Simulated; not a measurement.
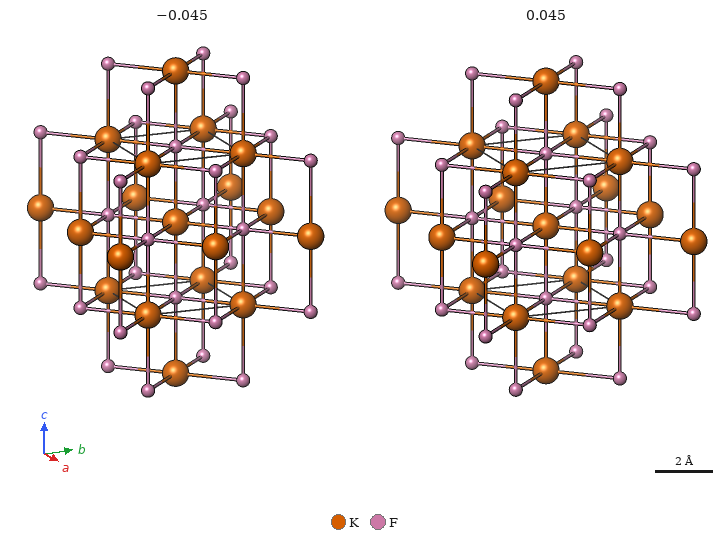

A crystal of KF (set up in Fm-3m), under biaxial strain in the a–b plane (c relaxed, atoms fixed by symmetry), with energies (extrapolated to zero smearing) counted from the relaxed crystal, which is the row at zero; the cubic crystal is set up in a tetragonal cell with a = a(cubic)/√2 and c = a(cubic). The picture shows the first and the last member. Style: ball-and-stick. Shown: the cell of the calculation, slightly off an axis.

Computed with an electronic-structure code: DFT PBE, scalar-relativistic, plane waves, PAW. Settings: plane-wave cutoff 420 eV; k-point mesh 6 × 6 × 4; occupations gaussian; smearing width 0.02 eV; no spin polarisation; force threshold 0.008 eV/Å.

```
strain  energy (meV/atom)  a (Å)  c (Å)  band gap (eV)
−0.045              20.56  3.661  5.553           6.25
 −0.03               8.49  3.718  5.507           6.16
−0.015               1.99  3.775  5.462           6.06
   0.0               0.00  3.833  5.421           5.96
 0.015                  ?      ?      ?              ?
  0.03               6.44  3.948  5.348           5.70
 0.045              13.58  4.005  5.315           5.58
```

### Estimate the missing row from the others, and compare with the calculation.

A parabola through three neighbouring rows (−0.015, 0.0, 0.03) gives, with Lagrange weights, (−0.3333)(1.99) + (1.0000)(0.00) + (0.3333)(6.44) = 1.48 meV/atom. The calculation gives 1.75 meV/atom (a = 3.890 Å, c = 5.382 Å). The estimate is 0.27 meV/atom too low. For the gap a parabola through the rows −0.015, 0.0, 0.03 gives 5.84 eV, and the calculation 5.83 eV (semilocal gaps, lower than measured ones as a rule). From the first member to the last: F–K 2.588 → 2.832 Å, F–K 2.776 → 2.658 Å.

The whole series:

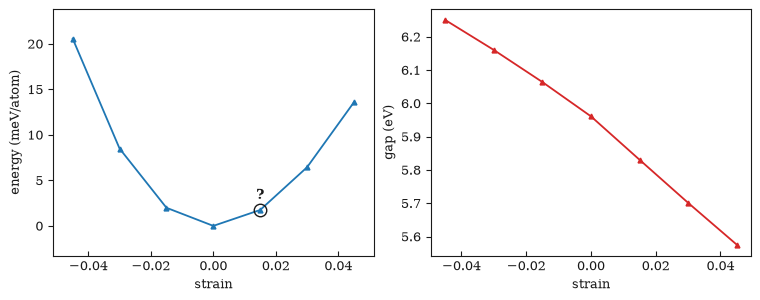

Wall times with 4 atoms in the input, where recorded: PBE single point, 4.5 s; PBE cell relaxation (6 runs), 19 to 33 s each. They ran on one thread (processor not recorded). Each time covers all that its run computed. The program was a development build.
